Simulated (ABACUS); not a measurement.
System: SrO (space group Fm-3m).

Computed with ABACUS 3.10.1: DFT in plane waves or numerical atomic orbitals with pseudopotentials, no spin polarisation; energies at scaled volumes of the given cell, shape and fractions fixed, counted from the fit's minimum, third-order Birch-Murnaghan fit. All runs: no spin polarisation.

- occupations: Fermi–Dirac
- smearing width: 0.05 eV

Settings that differ: r2SCAN: density cutoff 5280 eV, wave cutoff 1320 eV, k mesh 6×6×6, potentials SG15-ONCV-1.2-PBE; PBEsol: density cutoff 4570 eV, wave cutoff 1140 eV, k mesh 9×9×9, potentials PseudoDojo-NC-SR-0.4.1-PBEsol-standard.

Predict the pressure against volume, with one curve for each functional. The cases: r2SCAN; PBEsol.

The fitted equilibrium volumes, smallest first, are PBEsol 16.768, r2SCAN 17.137 Å³/atom. The fitted bulk moduli, smallest first, are r2SCAN 93.5, PBEsol 94.0 GPa. For r2SCAN, the pressure falls from 8.34 GPa at volume 15.89 Å³/atom to −3.78 GPa at 17.92 Å³/atom, and changes sign near 17.14 Å³/atom. For PBEsol, the pressure falls from 5.71 GPa at volume 15.89 Å³/atom to −5.38 GPa at 17.92 Å³/atom, and changes sign near 16.77 Å³/atom.

r2SCAN:
| volume (Å³/atom) | pressure (GPa) |
| --- | --- |
| 15.89 | 8.34 |
| 16.56 | 3.39 |
| 17.24 | −0.59 |
| 17.92 | −3.78 |

PBEsol:
| volume (Å³/atom) | pressure (GPa) |
| --- | --- |
| 15.89 | 5.71 |
| 16.23 | 3.31 |
| 16.56 | 1.16 |
| 16.90 | −0.75 |
| 17.24 | −2.47 |
| 17.58 | −4.00 |
| 17.92 | −5.38 |

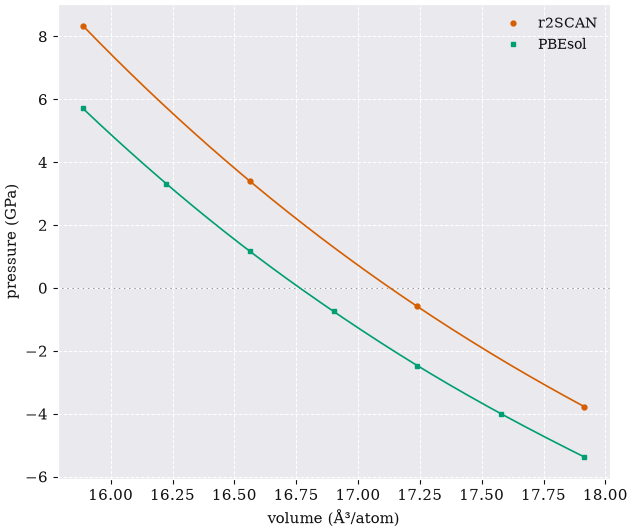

Wall times with 2 atoms in the input: PBEsol equation of state (8 runs), 3.9 to 33 s each on 4 MPI ranks of Intel Xeon 6975P-C (Granite Rapids); r2SCAN equation of state (5 runs), 18 to 82 s each on 4 MPI ranks of Intel Xeon Platinum 8488C (Sapphire Rapids). Launch command: `OMP_NUM_THREADS=1 mpirun -np 4 abacus > log`. Each time covers all that its run computed. The hosts were shared, so the times are rough.
